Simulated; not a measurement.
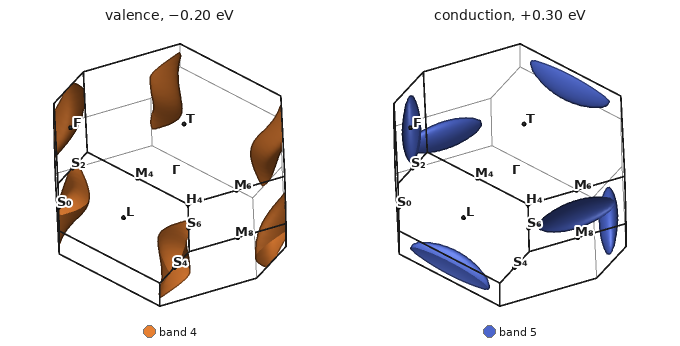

BN (R3m): constant-energy surfaces at both band edges (energies from each edge).

Theory: DFT PBE, scalar-relativistic, plane waves, PAW; levels and slopes on a k mesh at the converged density. No spin polarisation. The levels come from a k mesh of 18×18×18 points. Unrelaxed database geometry (residual pressure 4 GPa). The cell comes from a database of computed structures, not from a measurement.

Masses come from a second pass at points close to the extrema; at the energies drawn a band may no longer be parabolic.

Question: What kind of gap has this crystal, and what size does the calculation give?

Answer: The gap is indirect, 4.23 eV at this level of theory, which underestimates gaps and can reorder valleys that lie close.

Question: Give the valleys and their effective masses.

Answer: Valence band (extrema up to 0.20 eV from the edge): six equivalent maxima on the Γ–S₀ line, nearly flat in one direction, with masses 0.62 and 0.63 mₑ across. Band 4 forms the valence edge.
Conduction band (extrema up to 0.30 eV from the edge): three equivalent minima at F, principal masses 0.23, 1.03 and 2.89 mₑ. Band 5 forms the conduction edge.

The mesh is coarse (steps of 0.16 Å⁻¹).

Cost: 19 s on 1 thread of Arm Neoverse V2, on a shared host, peak memory 0.39 GiB.
